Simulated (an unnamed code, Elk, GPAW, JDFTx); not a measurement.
Misses of the computed equilibrium volume against measured values for 7 crystals, in order of the measured value (5.91 to 28.67 Å³/atom). Calculated with the unnamed code, Elk, GPAW, JDFTx for static lattices; spin-orbit coupling is off unless named.

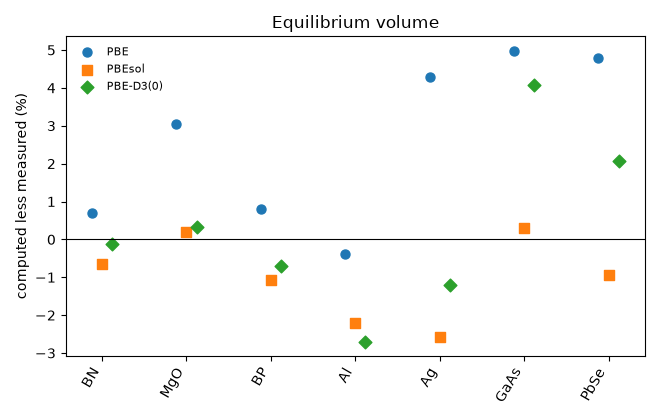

Read the plot: how do the levels err?

Answer. PBEsol lies closest. Mean absolute errors: PBEsol 1.1, PBE-D3(0) 1.6, PBE 2.7 %; mean signed errors: PBE +2.6, PBEsol -1.0, PBE-D3(0) +0.2. The worst miss is PBE on GaAs (+5.0). Measured values as reported or quoted in arxiv:1906.04101; arxiv:1608.01376; COD entry, doi:10.1063/1.1698520; pmc:10405594, doi:10.1107/S1600576723004302; COD entry, doi:10.1107/S0108270187091509; arxiv:1807.05012; arxiv:cond-mat/0702656.

The unnamed code was a development build.
